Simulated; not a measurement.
# Band-structure calculation, with input and output: Tl$_{2}$O (part 1 of 2)

System: Tl$_{2}$O (6 atoms in the cell).
Method: DFT, PBE, plane waves, PAW, no spin polarisation.

The structure derives from a Materials Project entry. The geometry comes from this level: r2scan-rvv10. Figures and captions count atoms from 1; the log counts them from 0 in places.

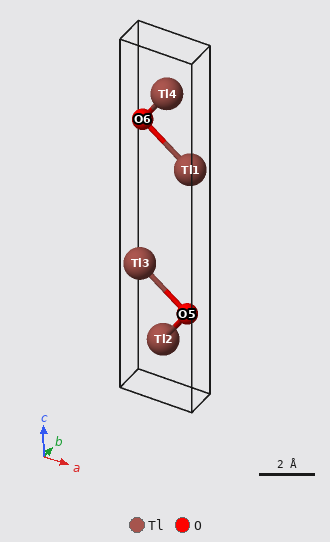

Figure 1. The structure (ball-and-stick view of the reduced cell, seen slightly off an axis; atoms are numbered from 1 in the order of the input). An atom can appear more than once, as a periodic image. Near neighbours in the periodic cell (some may lie outside the picture): Tl has 3 O at 2.52 to 2.53 Å; O has 6 Tl at 2.52 to 2.53 Å.

### Results in brief

| quantity | value |
| --- | --- |
| outcome | converged |
| space group (tolerance 0.01 Å) | R-3m (166) |
| electrons treated | 64 |
| free energy | −46909.8037 eV |
| Fermi energy | 8.638 eV |
| band gap | 0.52 eV |
| pressure | 3.52 GPa |
| largest force (length of the vector) | 0.234 eV/Å |
| hardware | 4 threads of Intel Xeon (Granite Rapids), 32 GiB of memory available, shared host |
| wall time | 3 s (CPU time 11 s) |
| peak memory | 0.65 GiB |

### Notes

Spin–orbit coupling is left out, which matters for Tl.

### Input
```yaml
crystal:
  lattice:
    - [3.0334494127, -1.7515577426, 0.0002790372]
    - [3.0334494127, 1.7515577426, 0.0002790372]
    - [-2.0280850571, 0.0, 12.7678308513]
  atoms:
    - { symbol: Tl, position: [0.8775567343, 0.8775567343, 0.6327113477] }
    - { symbol: Tl, position: [0.7101940991, 0.7101940991, 0.130649534] }
    - { symbol: Tl, position: [0.1224432657, 0.1224432657, 0.3672886523] }
    - { symbol: Tl, position: [0.2898059009, 0.2898059009, 0.869350466] }
    - { symbol: O, position: [0.4163846053, 0.4163846053, 0.249182335] }
    - { symbol: O, position: [0.5836153947, 0.5836153947, 0.750817665] }
kpoints:
  mp_grid: { grid: [8, 8, 2] }
  band_path:
    path:
      - [[0.0, 0.0, 0.0], [-0.335452454266, 0.335452454266, 9.380279714047e-22]]
      - [[-0.664547545734, -0.335452454266, -3.801753076438e-16], [-0.5, -0.5, -3.801753076438e-16], [0.0, 0.0, 0.0], [-0.5, -0.5, 0.5], [-0.6708349273972, -0.3291650726028, 0.5]]
      - [[-0.3291650726028, 0.3291650726028, 0.5], [-9.012753356911e-22, -9.012753356911e-22, 0.5], [0.0, 0.0, 0.0]]
      - [[-0.5, 8.119613536102e-18, 0.5], [0.0, 0.0, 0.0], [-0.5, -1.203602252328e-18, -1.900876538219e-16]]
    npoints: 10
hamiltonian:
  xc: pbe
scf:
  occupations: { method: fermi_dirac, width: 0.02 }
  n_extra_bands: 5
output:
  forces: true
  stress: true
  eigenvalues: true
  write_density: true
  write_potential: true
  elf: true
  volumetric_format: npy
```

Command:
```bash
dft run input.yaml --threads 4 --pin off --max-ram 5529MiB --backend cpu --events-out ev --progress --plain --runs-dir out
```

### Output
```
scf.n_extra_bands = 5 over 32 filled bands (N_el = 64.0): the run solves 37 bands
Engine: dft, x86_64-unknown-linux-gnu
Pseudopotentials: kind: paw
Pseudopotential: Tl, paw, valence charge 13, recommended cutoff 420 eV (normal), Tl.paw
Pseudopotential: O, paw, valence charge 6, recommended cutoff 420 eV (normal), O.paw
Functional definition: PBE
  parameter kappa = 0.804
  parameter beta = 0.06672455060314922
  exchange = pbe_x(kappa = kappa, mu = beta*pi^2/3)
  correlation = pbe_c(beta = beta)
Crystal: 6 atoms, lattice volume = 135.680 Å³
Basis set: ecut = 420 eV, 2653 PW (Γ), exchange–correlation on 48×48×180 points (8 copies of the dense FFT grid, shifted against one another)
Bands: 37, of which v1, the nominal top of the filled ones, is band 32 counted from 1 (31 counted from 0)
Symmetry: 4 space group operations
Space group: C2/m (ITA 12), of the structure as read, at distance tolerance 5.1e-5 Å
k-points: 42 of 128
Non-local potential: Tl, projectors of the file, l = 0: 2, l = 1: 2, l = 2: 2, l = 3: 1
Non-local potential: O, projectors of the file, l = 0: 2, l = 1: 2, l = 2: 1
PAW form: soft (Blöchl's): semilocal exchange-correlation on the pseudo side does not see the compensation charge
PAW one-centre angular grid: Tl, 590 points (default); XC on 64 Gauss nodes
PAW one-centre angular grid: O, 110 points (default); XC on 64 Gauss nodes
Initial density: superposition of atomic densities (neutral atoms: chi_scale 0, normalization atom), corrected by the library's trained network
Initial wavefunctions: pseudopotential atomic-orbital guess
Functional: x = pbe(κ = 0.804, μ = 0.2195149727645171), c = pbe(β = 0.06672455060314922)
SCF iter   1: F=—  HF=-46909.800671 eV  |F-HF|=—  |Δ(HF+E_count)|=         —  Δρ=2.31e-3  dr2=8.85e-3  ethr=1.77e-3  ⟨swp⟩=6.2  Hψ=5689  notcnv=0
preconditioner: auto → Resta (q_TF=auto, 2.407 Å⁻¹)  ε∞=5.5  [insulator: Δε(μ)=0.563 eV  Ē_g=11.972 eV  σ=0.020 eV  W_gap=1.00  n_scr=38 (ndim 8)  ℏωp=25.5 eV  f_vac=0.011  D(μ)=0.00/eV (n_scr^D=0)  ε∞_Penn≈5.5]
SCF iter   2: F=—  HF=-46909.803615 eV  |F-HF|=—  |Δ(HF+E_count)|=   2.94e-3  Δρ=1.70e-3  dr2=2.24e-3  ethr=1.38e-5  ⟨swp⟩=2.0  Hψ=3403  notcnv=0  defer=37
SCF iter   3: F=—  HF=-46909.803486 eV  |F-HF|=—  |Δ(HF+E_count)|=   1.29e-4  Δρ=6.60e-4  dr2=5.88e-4  ethr=3.49e-6  ⟨swp⟩=2.0  Hψ=2995  notcnv=0  defer=37
SCF iter   4: F=—  HF=-46909.803596 eV  |F-HF|=—  |Δ(HF+E_count)|=   1.10e-4  Δρ=2.64e-4  dr2=1.17e-4  ethr=9.19e-7  ⟨swp⟩=2.0  Hψ=1769  notcnv=0  defer=37
SCF iter   5: F=—  HF=-46909.803632 eV  |F-HF|=—  |Δ(HF+E_count)|=   3.62e-5  Δρ=5.92e-5  dr2=7.75e-6  ethr=1.83e-7  ⟨swp⟩=2.0  Hψ=1881  notcnv=0  defer=37
SCF iter   6: F=—  HF=-46909.803692 eV  |F-HF|=—  |Δ(HF+E_count)|=   5.95e-5  Δρ=1.46e-5  dr2=3.51e-7  ethr=1.21e-8  ⟨swp⟩=3.0  Hψ=2775  notcnv=0  defer=37
SCF iter   7: F=-46909.803692 eV  HF=-46909.803692 eV  |F-HF|=8.58e-9  |Δ(HF+E_count)|=   2.22e-7  Δρ=3.29e-6  dr2=2.29e-8  ethr=1.56e-10  ⟨swp⟩=10.7  Hψ=10436  notcnv=0
SCF 1 converged in 7 iterations: F = -46909.803692 eV  dr2 = 2.29e-8
  greatest PAW one-centre occupation: 0.966 electrons in one spin orbital (limit 2), on the Tl atom at site 2 (counted from 0), in its partial waves of l = 2
```

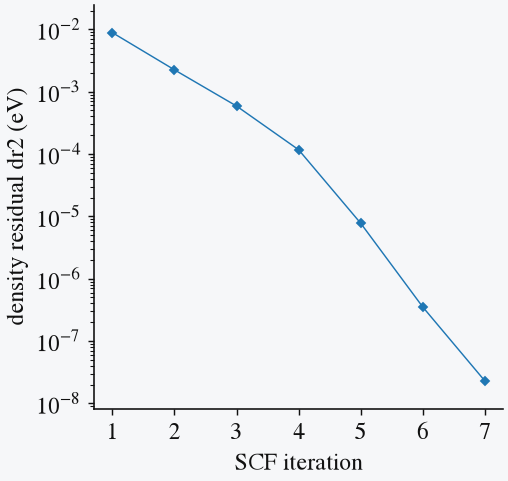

Figure 2. Convergence of the self-consistent field: density residual dr2 against the SCF iteration. The residual falls at every step.

```
NSCF: frozen V_eff on 94 k-points
SCF converged after 7 iterations
Free energy (F): -46909.803692 eV
Harris-Foulkes:  -46909.803692 eV  (|F-HF|=8.58e-9)
Internal energy: -46909.803692 eV  (E = F + TS)
E sigma→0 (E₀):  -46909.803692 eV
Entropy (-TS):   -0.000000 eV (-0.000 meV/atom)
Fermi energy:    8.638418 eV
--- Per-component energies (eV) ---
  E_band       = -1.404944
  E_kinetic    = 1683.212374
  E_local      = -4683.848460  (includes V_loc(G=0)·N_el)
  E_nonlocal   = 1367.369295
  E_hartree    = 1774.360873
  E_xc         = -1071.574078
  E_vxc        = -757.717701  (∫ρ·V_xc dr)
  E_paw        = -40970.575934  (= ΣΔE_a)
  E_vpaw       = -1159.147074  (= ΣTr[D̂ρ^β])
  E_aug_tail   = 0.004829  (compensation charges beyond the density's cutoff)
  E_ewald      = -5008.752593
  E_smearing   = -0.000000  (= −TS)
  E_closure    = 0.000000  (closes the sum)
  Σ components = -46909.803692   (vs F -46909.803692, Δ=0.00e0)
--- Forces (eV/Å), atoms counted from 1 ---
  atom   1  Tl     0.00021272     0.00000000    -0.23402742
  atom   2  Tl     0.00010604     0.00000000    -0.23254753
  atom   3  Tl    -0.00021272     0.00000000     0.23402742
  atom   4  Tl    -0.00010604     0.00000000     0.23254753
  atom   5  O      0.00003469     0.00000000     0.00501077
  atom   6  O     -0.00003469     0.00000000    -0.00501077
  max |Σ_I F_I| component: 1.36e-20 eV/Å
--- Stress (GPa, compression-positive) ---
        3.675931       0.000000      -0.001893
        0.000000       3.677464       0.000000
       -0.001893       0.000000       3.194982
  P = ⅓ Tr σ = 3.5161 GPa (35.161 kbar)
--- Band table (eV; the first three rows and the last of 42) ---
  k-point 0: bands = ["-8.6736", "-8.6692", "-2.1984", "-2.1767", "-2.1123", "-2.1120", "-2.1071", "-2.1069", "-2.0758", "-2.0722", "-2.0340", "-2.0338", "-2.0303", "-2.0300", "-1.7944", "-1.7943", "-1.7570", "-1.7569", "-1.7328", "-1.7325", "-1.6954", "-1.6951", "1.0684", "1.7994", "2.1781", "3.1779", "6.7985", "6.9861", "6.9868", "6.9908", "6.9914", "8.3579", "8.9784", "12.3201", "13.3113", "17.3850", "17.3854"]
  k-point 1: bands = ["-8.6716", "-8.6713", "-2.1893", "-2.1863", "-2.1157", "-2.1154", "-2.1036", "-2.1034", "-2.0740", "-2.0737", "-2.0369", "-2.0366", "-2.0272", "-2.0269", "-1.7824", "-1.7824", "-1.7801", "-1.7799", "-1.7136", "-1.7135", "-1.7038", "-1.7034", "1.2878", "1.3379", "2.7722", "2.8014", "6.9864", "6.9870", "6.9908", "6.9914", "7.3261", "7.3386", "10.4720", "10.5078", "15.5494", "15.6171", "17.5658"]
  k-point 2: bands = ["-8.6320", "-8.6285", "-2.1617", "-2.1426", "-2.0944", "-2.0882", "-2.0800", "-2.0611", "-2.0554", "-2.0479", "-2.0250", "-2.0057", "-1.9797", "-1.9746", "-1.8444", "-1.8188", "-1.8014", "-1.7925", "-1.7198", "-1.7130", "-1.6992", "-1.6877", "1.3043", "1.9568", "2.3803", "3.1492", "6.5083", "6.8632", "6.9170", "6.9236", "7.0296", "8.3607", "9.7544", "12.7004", "13.1645", "15.4166", "16.3450"]
  k-point 41: bands = ["-8.3927", "-8.3923", "-2.2854", "-2.2755", "-2.2430", "-2.2346", "-2.1305", "-2.0488", "-1.9775", "-1.9724", "-1.7764", "-1.7534", "-1.7074", "-1.7058", "-1.6772", "-1.6745", "-1.6364", "-1.6340", "-1.6191", "-1.6117", "-1.6114", "-1.5694", "2.7059", "2.8011", "5.0818", "5.2298", "5.2942", "5.3980", "6.4857", "6.4868", "7.9884", "8.1358", "8.8929", "9.1472", "11.2827", "11.5515", "13.2770"]
```

### File rho_z.tsv
```
# z_ang	rho[e/angstrom^3]
# format = dft-planar-average/11
# lattice	3.033449413	-1.751557743	0.000279037
# lattice	3.033449413	1.751557743	0.000279037
# lattice	-2.028085057	0.000000000	12.767830851
# sites	6
# site	81	4.040855491	0.000000000	8.078841207
# site	81	4.043707378	0.000000000	1.668507492
# site	81	-0.002041723	0.000000000	4.689547719
# site	81	-0.004893610	0.000000000	11.099881434
# site	8	2.020800303	0.000000000	3.181750278
# site	8	2.018013466	0.000000000	9.586638648
0.000000	4.800381e-2
0.143643	5.124305e-2
0.287287	6.157019e-2
0.430930	8.084545e-2
0.574573	1.131783e-1
0.718217	1.646706e-1
0.861860	2.430047e-1
1.005503	3.558680e-1
1.149147	5.031637e-1
1.292790	6.711283e-1
1.436433	8.331671e-1
1.580077	9.491319e-1
1.723720	9.771734e-1
1.867364	9.054183e-1
2.011007	7.649162e-1
2.154650	6.040516e-1
2.298294	4.632397e-1
2.441937	3.712424e-1
2.585580	3.448155e-1
2.729224	3.914516e-1
2.872867	4.972414e-1
3.016510	6.126296e-1
3.160154	6.817557e-1
3.303797	6.764621e-1
3.447440	5.986577e-1
3.591084	4.812662e-1
3.734727	3.824105e-1
3.878370	3.474016e-1
4.022014	3.854815e-1
4.165657	4.872752e-1
4.309300	6.338252e-1
4.452944	7.940845e-1
4.596587	9.253561e-1
4.740230	9.797888e-1
4.883874	9.331949e-1
5.027517	8.052026e-1
5.171161	6.394331e-1
5.314804	4.736366e-1
5.458447	3.319816e-1
5.602091	2.257081e-1
5.745734	1.527674e-1
5.889377	1.050675e-1
6.033021	7.519532e-2
6.176664	5.731835e-2
6.320307	4.770486e-2
6.463951	4.468652e-2
6.607594	4.770486e-2
6.751237	5.731835e-2
6.894881	7.519532e-2
7.038524	1.050675e-1
7.182167	1.527674e-1
7.325811	2.257081e-1
7.469454	3.319816e-1
7.613097	4.736366e-1
7.756741	6.394331e-1
7.900384	8.052026e-1
8.044028	9.331949e-1
8.187671	9.797888e-1
8.331314	9.253561e-1
8.474958	7.940845e-1
8.618601	6.338252e-1
8.762244	4.872752e-1
8.905888	3.854815e-1
9.049531	3.474016e-1
9.193174	3.824105e-1
9.336818	4.812662e-1
9.480461	5.986577e-1
9.624104	6.764621e-1
9.767748	6.817557e-1
```
